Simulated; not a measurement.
# Two runs on Al2O3

System: Al2O3 (C2/c, 10 atoms in the cell).
Method of run A: Kohn-Sham DFT of a periodic cell, PBE, built-in PAW, no spin polarisation.

The structure derives from a Materials Project entry. Text and figures count atoms from 1; the logs count them from 0 in places.

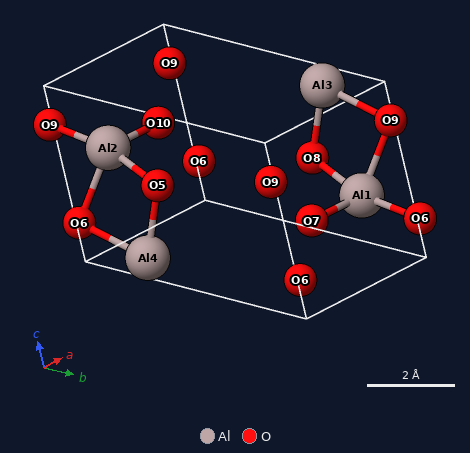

The structure (ball-and-stick view of the cell of the calculation, seen at an oblique angle; atoms are numbered from 1 in the order of the input). An atom can appear more than once, as a periodic image. Near neighbours in the periodic cell (some may lie outside the picture): Al has 5 O at 1.78 to 2.02 Å; O has 3 Al at 1.78 to 1.89 Å; O has 4 Al at 1.88 to 2.02 Å.

The input, run A:
```yaml
crystal:
  lattice:
    - [4.4334771845, -2.8698963189, 0.0]
    - [4.4334771845, 2.8698963189, 0.0]
    - [-2.1885524425, 0.0, 4.657856567]
  atoms:
    - { symbol: Al, position: [0.742024, 0.927251, 0.418957] }
    - { symbol: Al, position: [0.257976, 0.072749, 0.581043] }
    - { symbol: Al, position: [0.927251, 0.742024, 0.918957] }
    - { symbol: Al, position: [0.072749, 0.257976, 0.081043] }
    - { symbol: O, position: [0.392686, 0.180622, 0.354953] }
    - { symbol: O, position: [0.957358, 0.042642, 0.25] }
    - { symbol: O, position: [0.819378, 0.607314, 0.145047] }
    - { symbol: O, position: [0.607314, 0.819378, 0.645047] }
    - { symbol: O, position: [0.042642, 0.957358, 0.75] }
    - { symbol: O, position: [0.180622, 0.392686, 0.854953] }
hamiltonian:
  xc: pbe
  pseudopotentials: { kind: paw }
kpoints:
  mp_grid: { grid: [4, 4, 4] }
scf:
  occupations: { method: fermi_dirac, width: 0.05 }
output:
  forces: true
  stress: true
  eigenvalues: true
```

Command:
```bash
dft run input.yaml --threads 4 --pin off --max-ram 11264MiB --backend cpu --events-out ev --progress --plain --runs-dir out
```

Hardware: 4 threads of Arm Neoverse V2, 24 GiB of memory available, shared host.

Output, shortened to warnings, some set-up lines, iterations and results (run A):
```
Basis set: ecut = 420 eV, 2313 PW (Γ), exchange–correlation on 72×72×72 points (8 copies of the dense FFT grid, shifted against one another)
Symmetry: 4 space group operations
k-points: 24 of 64
Initial density: superposition of atomic densities (neutral atoms: chi_scale 0, normalization atom), corrected by the library's trained network
[...]
SCF iter   1: F=—  HF=-5568.664254 eV  |F-HF|=—  |Δ(HF+E_count)|=         —  Δρ=2.27e-3  dr2=4.18e-3  ethr=1.77e-3  ⟨swp⟩=6.8  Hψ=4202  notcnv=0  defer=11
SCF iter   2: F=—  HF=-5568.666252 eV  |F-HF|=—  |Δ(HF+E_count)|=   2.00e-3  Δρ=1.18e-3  dr2=9.42e-4  ethr=8.72e-6  ⟨swp⟩=2.0  Hψ=1580  notcnv=0  defer=44
SCF iter   3: F=—  HF=-5568.666925 eV  |F-HF|=—  |Δ(HF+E_count)|=   6.73e-4  Δρ=5.54e-4  dr2=2.70e-4  ethr=1.96e-6  ⟨swp⟩=2.4  Hψ=1223  notcnv=0  defer=11
SCF iter   4: F=—  HF=-5568.667207 eV  |F-HF|=—  |Δ(HF+E_count)|=   2.82e-4  Δρ=1.06e-4  dr2=1.20e-5  ethr=5.62e-7  ⟨swp⟩=2.0  Hψ=1122  notcnv=0  defer=11
SCF iter   5: F=—  HF=-5568.667216 eV  |F-HF|=—  |Δ(HF+E_count)|=   8.97e-6  Δρ=1.88e-5  dr2=3.42e-7  ethr=2.51e-8  ⟨swp⟩=2.0  Hψ=1147  notcnv=0  defer=11
SCF iter   6: F=-5568.667217 eV  HF=-5568.667217 eV  |F-HF|=2.30e-8  |Δ(HF+E_count)|=   6.92e-7  Δρ=5.09e-6  dr2=2.42e-8  ethr=2.08e-10  ⟨swp⟩=9.6  Hψ=3611  notcnv=0
SCF 1 converged in 6 iterations: F = -5568.667217 eV  dr2 = 2.42e-8
SCF converged after 6 iterations
Free energy (F): -5568.667217 eV
Harris-Foulkes:  -5568.667217 eV  (|F-HF|=2.30e-8)
Internal energy: -5568.667217 eV  (E = F + TS)
E sigma→0 (E₀):  -5568.667217 eV
Fermi energy:    5.926355 eV
--- Per-component energies (eV) ---
  E_band       = -123.725674
  E_kinetic    = 1172.571666
  E_local      = -2772.051518  (includes V_loc(G=0)·N_el)
  E_nonlocal   = 325.253278
  E_hartree    = 1037.312371
  E_xc         = -609.494968
  E_vxc        = -691.069937  (∫ρ·V_xc dr)
  E_paw        = -2821.589409  (= ΣΔE_a)
  E_vpaw       = -233.072116  (= ΣTr[D̂ρ^β])
  E_aug_tail   = 0.015038  (compensation charges beyond the density's cutoff)
  E_ewald      = -1900.683675
  E_smearing   = -0.000000  (= −TS)
  E_closure    = -0.000000  (closes the sum)
  Σ components = -5568.667217   (vs F -5568.667217, Δ=0.00e0)
--- Forces (eV/Å), atoms counted from 1 ---
  atom   1  Al     0.00843572    -0.03841855     0.01815421
  atom   2  Al    -0.00843572     0.03841855    -0.01815421
  atom   3  Al     0.00843572     0.03841855     0.01815421
  atom   4  Al    -0.00843572    -0.03841855    -0.01815421
  atom   5  O      0.02994266    -0.03220471    -0.02006615
  atom   6  O      0.00000000    -0.00817603     0.00000000
  atom   7  O     -0.02994266    -0.03220471     0.02006615
  atom   8  O     -0.02994266     0.03220471     0.02006615
  atom   9  O      0.00000000     0.00817603     0.00000000
  atom  10  O      0.02994266     0.03220471    -0.02006615
  max |Σ_I F_I| component: 6.94e-18 eV/Å
--- Stress (GPa, compression-positive) ---
        0.487670       0.000000       0.155160
        0.000000       0.611933       0.000000
        0.155146       0.000000       0.859692
  P = ⅓ Tr σ = 0.6531 GPa (6.531 kbar)
```

For run B the input was changed thus:
```diff
-  mp_grid: { grid: [4, 4, 4] }
+  mp_grid: { grid: [6, 6, 6] }
+basis:
+  ecutwfc: "350 eV"
```

Predict how the results change.

The free energy of run B is 53.7 meV per atom higher, the joint effect of these numerical settings, which can't be told apart here. The pressure goes from 0.65 to 0.36 GPa. The SCF takes 7 iterations against 6. The irreducible k-points go from 24 to 68. The plane waves at Γ go from 2313 to 1729.

Output, shortened to warnings, some set-up lines, iterations and results (run B):
```
Warning: basis.ecutwfc = 350 eV is below the records' recommended 420 eV, and the density's cutoff is lower with it unless basis.ecutrho_ratio is high enough to keep the records' density cutoff: compare with a run at a higher cutoff
Basis set: ecut = 350 eV, 1729 PW (Γ), exchange–correlation on 72×72×64 points (8 copies of the dense FFT grid, shifted against one another)
Symmetry: 4 space group operations
k-points: 68 of 216
Initial density: superposition of atomic densities (neutral atoms: chi_scale 0, normalization atom), corrected by the library's trained network
[...]
SCF iter   1: F=—  HF=-5568.122663 eV  |F-HF|=—  |Δ(HF+E_count)|=         —  Δρ=5.33e-3  dr2=7.21e-3  ethr=1.77e-3  ⟨swp⟩=6.8  Hψ=11897  notcnv=0  defer=34
SCF iter   2: F=—  HF=-5568.127932 eV  |F-HF|=—  |Δ(HF+E_count)|=   5.27e-3  Δρ=2.63e-3  dr2=1.87e-3  ethr=1.50e-5  ⟨swp⟩=2.0  Hψ=4408  notcnv=0  defer=146
SCF iter   3: F=—  HF=-5568.130418 eV  |F-HF|=—  |Δ(HF+E_count)|=   2.49e-3  Δρ=6.36e-4  dr2=2.86e-4  ethr=3.90e-6  ⟨swp⟩=2.5  Hψ=3610  notcnv=0  defer=87
SCF iter   4: F=—  HF=-5568.130460 eV  |F-HF|=—  |Δ(HF+E_count)|=   4.11e-5  Δρ=1.53e-4  dr2=2.37e-5  ethr=5.96e-7  ⟨swp⟩=2.1  Hψ=3245  notcnv=0  defer=87
SCF iter   5: F=—  HF=-5568.130530 eV  |F-HF|=—  |Δ(HF+E_count)|=   7.04e-5  Δρ=5.18e-5  dr2=3.47e-6  ethr=4.94e-8  ⟨swp⟩=2.0  Hψ=3189  notcnv=0  defer=87
SCF iter   6: F=—  HF=-5568.130534 eV  |F-HF|=—  |Δ(HF+E_count)|=   3.72e-6  Δρ=1.27e-5  dr2=1.53e-7  ethr=7.22e-9  ⟨swp⟩=2.0  Hψ=3236  notcnv=0  defer=87
SCF iter   7: F=-5568.130534 eV  HF=-5568.130534 eV  |F-HF|=2.56e-9  |Δ(HF+E_count)|=   1.36e-7  Δρ=4.70e-6  dr2=2.21e-8  ethr=2.08e-10  ⟨swp⟩=10.1  Hψ=10313  notcnv=0
SCF 1 converged in 7 iterations: F = -5568.130534 eV  dr2 = 2.21e-8
SCF converged after 7 iterations
Free energy (F): -5568.130534 eV
Harris-Foulkes:  -5568.130534 eV  (|F-HF|=2.56e-9)
Internal energy: -5568.130534 eV  (E = F + TS)
E sigma→0 (E₀):  -5568.130534 eV
Fermi energy:    5.951771 eV
--- Per-component energies (eV) ---
  E_band       = -123.972835
  E_kinetic    = 1178.494854
  E_local      = -2771.908786  (includes V_loc(G=0)·N_el)
  E_nonlocal   = 320.027778
  E_hartree    = 1037.011831
  E_xc         = -611.094336
  E_vxc        = -693.140961  (∫ρ·V_xc dr)
  E_paw        = -2819.998671  (= ΣΔE_a)
  E_vpaw       = -231.482010  (= ΣTr[D̂ρ^β])
  E_aug_tail   = 0.020470  (compensation charges beyond the density's cutoff)
  E_ewald      = -1900.683675
  E_smearing   = -0.000000  (= −TS)
  E_closure    = -0.000000  (closes the sum)
  Σ components = -5568.130534   (vs F -5568.130534, Δ=0.00e0)
--- Forces (eV/Å), atoms counted from 1 ---
  atom   1  Al    -0.00114741    -0.04077659     0.02744912
  atom   2  Al     0.00114741     0.04077659    -0.02744912
  atom   3  Al    -0.00114741     0.04077659     0.02744912
  atom   4  Al     0.00114741    -0.04077659    -0.02744912
  atom   5  O     -0.00087570    -0.04302058    -0.01646878
  atom   6  O      0.00000000    -0.03124449     0.00000000
  atom   7  O      0.00087570    -0.04302058     0.01646878
  atom   8  O      0.00087570     0.04302058     0.01646878
  atom   9  O      0.00000000     0.03124449     0.00000000
  atom  10  O     -0.00087570     0.04302058    -0.01646878
  max |Σ_I F_I| component: 0.00e0 eV/Å
--- Stress (GPa, compression-positive) ---
        0.165060       0.000000       0.125147
        0.000000       0.343243       0.000000
        0.125134       0.000000       0.557707
  P = ⅓ Tr σ = 0.3553 GPa (3.553 kbar)
```

The two runs side by side:

| quantity | run A | run B |
| --- | --- | --- |
| outcome | converged | converged |
| free energy per atom (eV) | −556.8667 | −556.8131 |
| gap on the mesh (eV) | 4.60 | 4.59 |
| pressure (GPa) | 0.65 | 0.36 |
| largest force (eV/Å) | 0.048 | 0.049 |
| SCF iterations | 6 | 7 |
| irreducible k-points | 24 | 68 |
| plane waves at Γ | 2313 | 1729 |
| wall time (shared host) | 1.2 s | 2.6 s |

For run B: Warnings: the cutoff is below the recommended one.
